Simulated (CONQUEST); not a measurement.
## A series of single points on MgSe

System: MgSe (Fm-3m, 4 atoms in the cell).
Method: Kohn-Sham DFT of a periodic cell, PBEsol, PseudoDojo NC PBEsol, no spin polarisation (CONQUEST 1.3).

The 7 runs differ only in the geometry, by an even scaling of the cell at fixed fractional positions. The structure derives from an entry of the Crystallography Open Database.

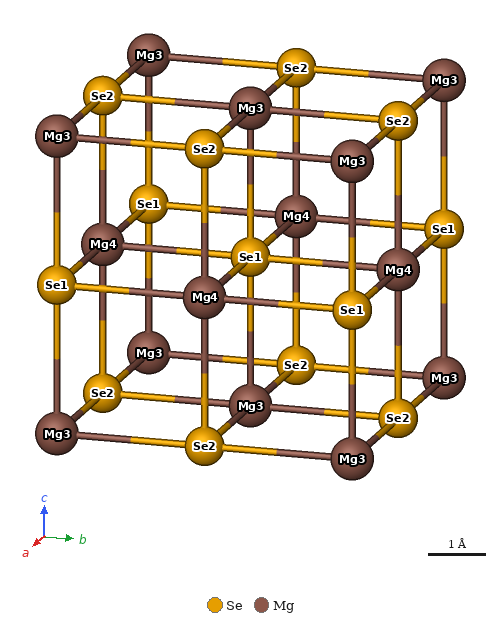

Figure 1. The structure of run 4 (ball-and-stick view of the cell 2 times as large as that of the calculation, set on its symmetry axes, seen slightly off an axis; atoms are numbered from 1 in the order of the input). An atom can appear more than once, as a periodic image.

## Input of run 4
```
IO.Title MgSe
IO.Coordinates coords.dat
IO.FractionalAtomicCoords T
IO.Iprint 2
IO.Iprint_init 1
General.NumberOfSpecies 2
General.PseudopotentialType hamann
AtomMove.TypeOfRun static
AtomMove.FullStress T
Grid.PointsAlongX 36
Grid.PointsAlongY 36
Grid.PointsAlongZ 60
DM.SolutionMethod diagon
Diag.MPMesh T
Diag.GammaCentred T
Diag.MPMeshX 7
Diag.MPMeshY 7
Diag.MPMeshZ 5
Diag.kT 0.00183747
minE.SCTolerance 1e-6
SC.MaxIters 100
IO.AtomChargeOutput T
%block ChemicalSpeciesLabel
1 78.960 Se
2 24.310 Mg
%endblock
```

Command:
```bash
OMP_NUM_THREADS=1 Conquest
```

Lattice vectors (Å) and fractional positions of run 4:
```
   3.854439    0.000000    0.000000
   0.000000    3.854439    0.000000
   0.000000    0.000000    5.451000
Se  0.000000  0.000000  0.500000
Se  0.500000  0.500000  0.000000
Mg  0.000000  0.000000  0.000000
Mg  0.500000  0.500000  0.500000
```

Run 5 has the same physical settings and fractional positions; its lattice vectors (Å) are:
```
   3.879966    0.000000    0.000000
   0.000000    3.879966    0.000000
   0.000000    0.000000    5.487100
```

## Results, with one run withheld

```tsv
run	volume per atom (Å³)	free energy per atom, from the lowest run given (meV)	pressure (GPa)	gap on the mesh (eV)
1	19.031	39.59	7.22	1.75
2	19.436	24.80	5.18	1.72
3	19.841	13.46	3.78	1.69
4	20.246	5.70	2.42	1.66
5	20.651	?	?	?
6	21.056	0.00	−0.32	1.60
7	21.461	2.57	−1.45	1.56
```

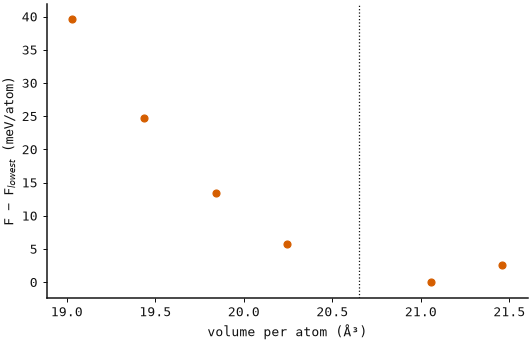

Figure 2. Free energy per atom of the runs given; the dotted line marks run 5.

What should run 5 give?

A cubic polynomial in V^(−2/3) (the Birch–Murnaghan form), fitted to the 6 runs given, misses them by at most 0.12 meV per atom. With x = V^(−2/3) − 0.13505 Å⁻², it reads F = 7.1556 + 3881.3 x + 4.9228e+05 x² − 1.0045e+07 x³ (meV per atom). At run 5 it gives 1.11 meV per atom, and the run itself gives 1.17. The slope of the fit gives a pressure −dF/dV of 1.08 GPa there, and the run prints 1.27 GPa. The two needn't agree exactly: the fit is approximate, and the printed stress carries an error of its own. The fit has its minimum at 20.972 Å³ per atom, where V d²F/dV² gives 70.4 GPa: the bulk modulus at this level, since symmetry fixes the shape and the positions. The gap on the mesh goes, without turning, from 1.75 eV in run 1 to 1.56 eV in run 7; run 5 has 1.63 eV. These are gaps of this functional on this mesh, which can miss the band edges; they aren't the measured gap.

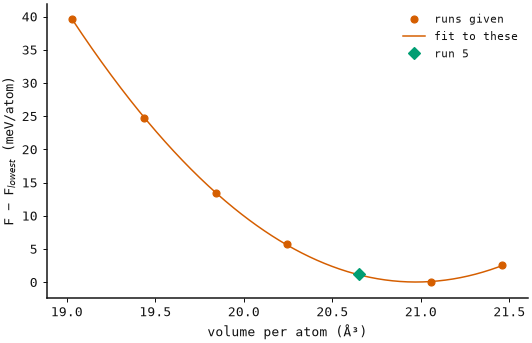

Figure 3. The fit and the withheld run.

## Some lines of the output (run 5)
```
[...]
      Using Fermi-Dirac smearing
          DFT Total Energy                 :      -360.945320275948689 Ha
          DFT Total Energy                 :      -360.958160203545731 Ha
          DFT Total Energy                 :      -360.958401235306667 Ha
          DFT Total Energy                 :      -360.958422464456135 Ha
          DFT Total Energy                 :      -360.958422581639979 Ha
          DFT Total Energy                 :      -360.958422581960519 Ha
      |* DFT total energy        =      -360.958422581960519 Ha
    force: Average pressure:      1.27097871 GPa
```

Notes: With a small basis of atomic orbitals these values can differ much from converged plane-wave results.

Run times: 7 timed runs behind this (PBEsol equation of state) took 32 to 36 s of wall time each (median 35 s), on one thread of Intel Xeon 6975P-C (Granite Rapids). The hosts were shared with other jobs, which can slow a run.
